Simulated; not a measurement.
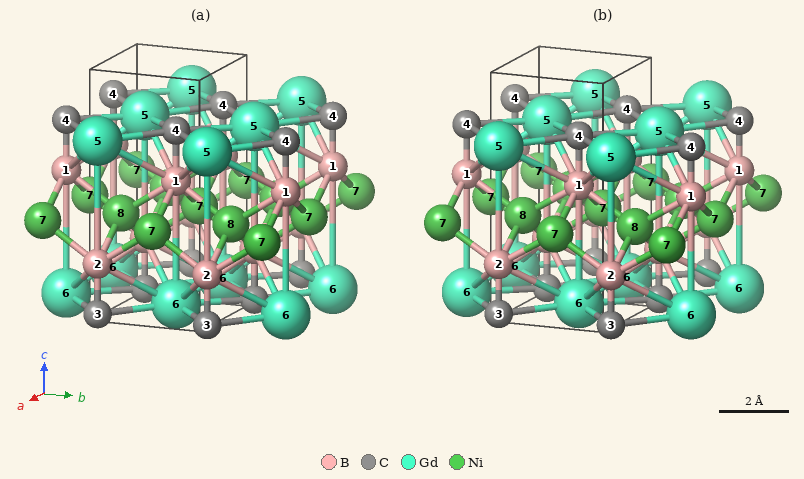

The structure of solid GdNiBC (set up in P4/nmm) (coarse preliminary run) before (left) and after (right) a relaxation, at one scale.

A ball-and-stick model of the cell of the calculation, repeated 2 × 2 × 1 with one cell outlined, seen slightly off an axis.

Method: DFT PBEsol, scalar-relativistic, plane waves, PAW.

Input file:
```yaml
crystal:
  lattice:
    - [3.4949928058, 0.0, 0.0]
    - [0.0, 3.4949928058, 0.0]
    - [0.0, 0.0, 7.559228262]
  atoms:
    - { symbol: B, position: [0.5, 0.0, 0.6504505235] }
    - { symbol: B, position: [0.0, 0.5, 0.3495494765] }
    - { symbol: C, position: [0.0, 0.5, 0.1490755992] }
    - { symbol: C, position: [0.5, 0.0, 0.8509244008] }
    - { symbol: Gd, position: [0.0, 0.5, 0.8386045948], spin: 7.45 }
    - { symbol: Gd, position: [0.5, 0.0, 0.1613954052], spin: 7.45 }
    - { symbol: Ni, position: [0.0, 0.0, 0.5] }
    - { symbol: Ni, position: [0.5, 0.5, 0.5] }
basis:
  ecutwfc: 420
kpoints:
  mp_grid: { grid: [6, 6, 4] }
hamiltonian:
  xc: pbesol
scf:
  occupations: { method: gaussian, width: 0.1 }
output:
  forces: true
  stress: true
  eigenvalues: true
  populations: true
  hubbard: { sites: [{ species: Gd, l: f }] }
magnetization:
  spin_polarized: true
relax:
  adjacent_minimum: "off"
  f_tol: 0.05
  max_steps: 50
  cell: { stress_tol: 0.5 }
```

Launched with:
```bash
dft run input.yaml --threads 8 --pin off --max-ram 14336MiB --backend cpu --events-out ev --progress --plain --runs-dir out
```

Question: Describe what moved and what it gained.

Answer: Over 5 accepted moves (7 points after the start) the energy falls by 0.176 eV per cell of the calculation. The largest force component goes from 0.86 to 0.019 eV/Å. The pressure goes from 6.18 to 0.10 GPa. The SCF was repeated twice at an unchanged geometry on a basis and grid sized afresh for the cell, which shifted the energy by 5.0 meV per cell of the calculation at most. The largest moves relative to the cell, 0.056 Å, are those of C3, C4, Gd5 and Gd6. Gd5 goes along −c. Largest moves by element: Gd 0.056 Å, C 0.056 Å, B 0.051 Å. Ni stays in place. The volume changes by +3.7 %, with a = b 3.495 → 3.576 Å (+2.3 %), c 7.559 → 7.487 Å (−1.0 %). Near-neighbour distances that change, for instance: B1–Gd6 3.697 → 3.554 Å, Gd5–Gd6 3.473 → 3.576 Å, C3–Gd5 2.347 → 2.437 Å, Gd5–Gd5 3.495 → 3.576 Å. Among the angles between lasting bonds that change: B1–Ni8–B1 113.9° → 117.9°. The space group stays P4/nmm (No. 129). The run took 49 s on 8 threads of Arm Neoverse V1, with other jobs on the host, peak memory 0.83 GiB.
